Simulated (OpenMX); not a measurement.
# Energy of SiO2 along an even scaling of the cell

System: SiO2 (Imma, 12 atoms in the cell).
Method: Kohn-Sham DFT of a periodic cell, LDA, OpenMX 2013 LDA set, no spin polarisation (OpenMX 3.8.5).

The 7 runs differ only in the geometry, by an even scaling of the cell at fixed fractional positions. The structure derives from a Materials Project entry.

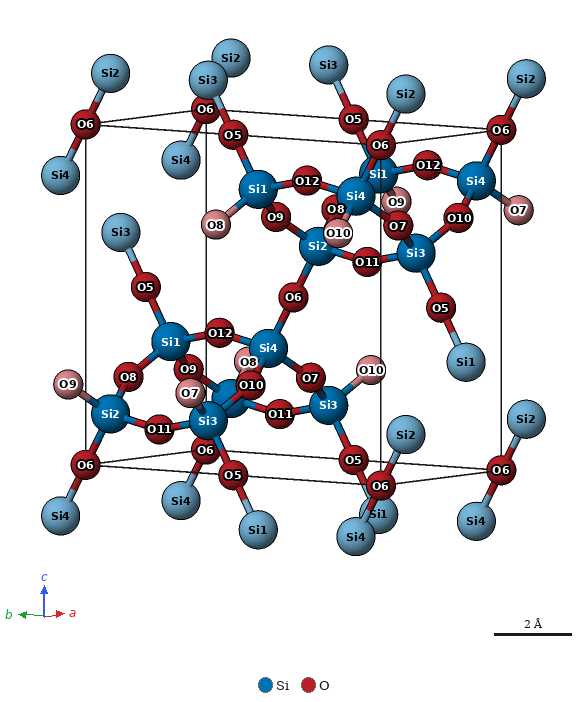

Figure 1. The structure of run 4 (ball-and-stick view of the cell 2 times as large as that of the calculation, set on its symmetry axes, seen at an oblique angle; neighbours outside the cell are drawn fainter; atoms are numbered from 1 in the order of the input). An atom can appear more than once, as a periodic image.

## Input of run 4
```
System.CurrrentDirectory             ./
System.Name                          SiO2
DATA.PATH                            ./DFT_DATA13
level.of.stdout                      1
level.of.fileout                     0
Species.Number                       2
<Definition.of.Atomic.Species
  Si  Si7.0-s2p2d1           Si_CA13
  O   O6.0-s2p2d1            O_CA13
Definition.of.Atomic.Species>

Atoms.Number                         12
Atoms.SpeciesAndCoordinates.Unit     FRAC
<Atoms.SpeciesAndCoordinates
    1  Si    0.2603409800    0.8449448900    0.4153960900   2.000  2.000
    2  Si    0.0704512000    0.1550551100    0.9153960900   2.000  2.000
    3  Si    0.7396590200    0.1550551100    0.5846039100   2.000  2.000
    4  Si    0.9295488000    0.8449448900    0.0846039100   2.000  2.000
    5  O     0.5000000000    0.0000000000    0.5000000000   3.000  3.000
    6  O     0.0000000000    0.0000000000    0.0000000000   3.000  3.000
    7  O     0.7931754100    0.0000000000    0.2931754100   3.000  3.000
    8  O     0.2068245900    0.5000000000    0.2068245900   3.000  3.000
    9  O     0.2068245900    0.0000000000    0.7068245900   3.000  3.000
   10  O     0.7931754100    0.5000000000    0.7931754100   3.000  3.000
   11  O     0.8693111300    0.1193111300    0.7500000000   3.000  3.000
   12  O     0.1306888700    0.8806888700    0.2500000000   3.000  3.000
Atoms.SpeciesAndCoordinates>

Atoms.UnitVectors.Unit               Ang
<Atoms.UnitVectors
    -2.6233364600    4.7767535050    4.4416747250
     2.6233364600   -4.7767535050    4.4416747250
     2.6233364600    4.7767535050   -4.4416747250
Atoms.UnitVectors>

scf.XcType                           LDA
scf.SpinPolarization                 off
scf.ElectronicTemperature            580.226
scf.energycutoff                     400.0
scf.maxIter                          100
scf.EigenvalueSolver                 band
scf.Kgrid                            7 7 7
scf.Mixing.Type                      rmm-diisk
scf.Init.Mixing.Weight               0.05
scf.Min.Mixing.Weight                0.001
scf.Max.Mixing.Weight                0.3
scf.Mixing.History                   25
scf.Mixing.StartPulay                8
scf.criterion                        1.0e-8
scf.stress.tensor                    on
MD.Type                              nomd
Band.dispersion                      on
Band.Nkpath                          13
<Band.kpath
   11   0.000000  0.000000  0.000000    0.325402 -0.325402 -0.325402  G X
    4   0.325402 -0.325402 -0.325402    0.291558 -0.359246 -0.291558  X L
    5   0.291558 -0.359246 -0.291558    0.000000 -0.500000  0.000000  L T
    5   0.000000 -0.500000  0.000000   -0.250000 -0.250000 -0.250000  T W
    5  -0.250000 -0.250000 -0.250000    0.000000  0.000000 -0.500000  W R
    5   0.000000  0.000000 -0.500000   -0.325402  0.325402 -0.674598  R X1
    6  -0.325402  0.325402 -0.674598   -0.500000  0.500000 -0.500000  X1 Z
   10  -0.500000  0.500000 -0.500000    0.000000  0.000000  0.000000  Z G
   10   0.000000  0.000000  0.000000   -0.466156 -0.466156  0.466156  G Y
    7  -0.466156 -0.466156  0.466156   -0.500000  0.000000  0.000000  Y S
    9  -0.500000  0.000000  0.000000   -0.250000 -0.250000 -0.250000  S W
    6  -0.291558 -0.640754  0.291558   -0.466156 -0.466156  0.466156  L1 Y
    4  -0.533844  0.466156 -0.466156   -0.500000  0.500000 -0.500000  Y1 Z
Band.kpath>
```

Command:
```bash
openmx SiO2.dat -nt 1 > SiO2.std
```

Lattice vectors (Å) and fractional positions of run 4:
```
  -2.623336    4.776754    4.441675
   2.623336   -4.776754    4.441675
   2.623336    4.776754   -4.441675
Si  0.260341  0.844945  0.415396
Si  0.070451  0.155055  0.915396
Si  0.739659  0.155055  0.584604
Si  0.929549  0.844945  0.084604
O   0.500000  0.000000  0.500000
O   0.000000  0.000000  0.000000
O   0.793175 -0.000000  0.293175
O   0.206825  0.500000  0.206825
O   0.206825  0.000000  0.706825
O   0.793175  0.500000  0.793175
O   0.869311  0.119311  0.750000
O   0.130689  0.880689  0.250000
```

Run 2 has the same physical settings and fractional positions; its lattice vectors (Å) are:
```
  -2.587882    4.712195    4.381645
   2.587882   -4.712195    4.381645
   2.587882    4.712195   -4.381645
```

## Results, with one run withheld

| run | volume per atom (Å³) | free energy per atom, from the lowest run given (meV) | gap on the mesh (eV) |
| --- | --- | --- | --- |
| 1 | 17.440 | 45.89 | 6.82 |
| 2 | 17.811 | ? | ? |
| 3 | 18.182 | 8.63 | 6.59 |
| 4 | 18.553 | 1.07 | 6.45 |
| 5 | 18.924 | 0.00 | 6.28 |
| 6 | 19.295 | 4.81 | 6.11 |
| 7 | 19.666 | 14.97 | 5.91 |

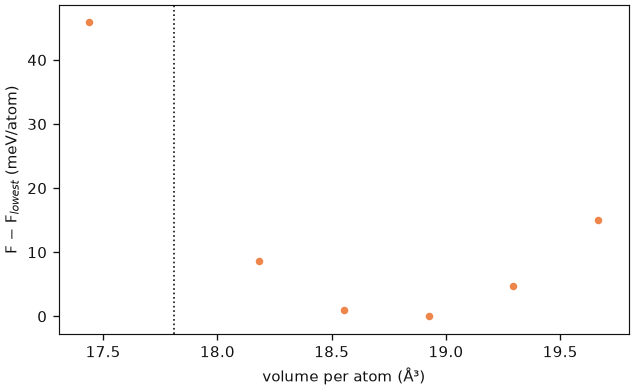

Figure 2. Free energy per atom of the runs given; the dotted line marks run 2.

Estimate the energy of run 2 from the others.

A cubic polynomial in V^(−2/3) (the Birch–Murnaghan form), fitted to the 6 runs given, misses them by under 0.01 meV per atom. With x = V^(−2/3) − 0.14218 Å⁻², it reads F = 0.17281 + 1322.1 x + 8.7607e+05 x² − 3.8797e+05 x³ (meV per atom). At run 2 it gives 23.32 meV per atom, and the run itself gives 23.32. The fit has its minimum at 18.802 Å³ per atom, where V d²F/dV² gives 133 GPa. Cell shape and fractional positions are held, so this is the stiffness under even scaling; the relaxed bulk modulus wasn't computed. The gap on the mesh goes, without turning, from 6.82 eV in run 1 to 5.91 eV in run 7; run 2 has 6.71 eV. These are gaps of this functional on this mesh, which can miss the band edges; they aren't the measured gap.

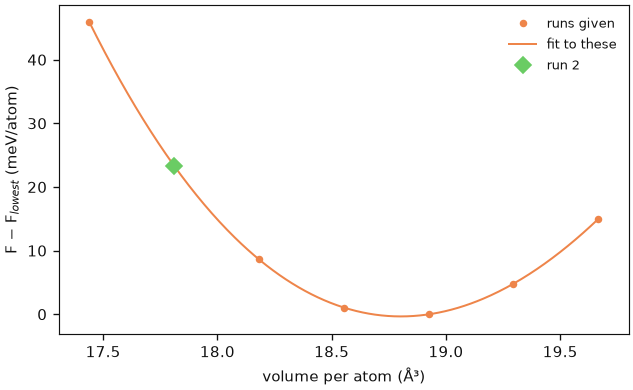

Figure 3. The fit and the withheld run.

## Some lines of the output (run 2)
```
[...]
  Cell_Volume =   1442.318947496997 (Bohr^3)
        Total energy (Hartree) at MD = 1
   kloop=0
   kloop=1
   kloop=171
```

Notes: With a small basis of atomic orbitals these values can differ much from converged plane-wave results.

Wall times with 12 atoms in the input: LDA single point (6 runs), 5.4 to 6.4 min each; LDA band structure, 6.2 min. They ran on one thread of Arm Neoverse V1. This isn't a like-for-like benchmark. The hosts were shared with other jobs, which can slow a run.
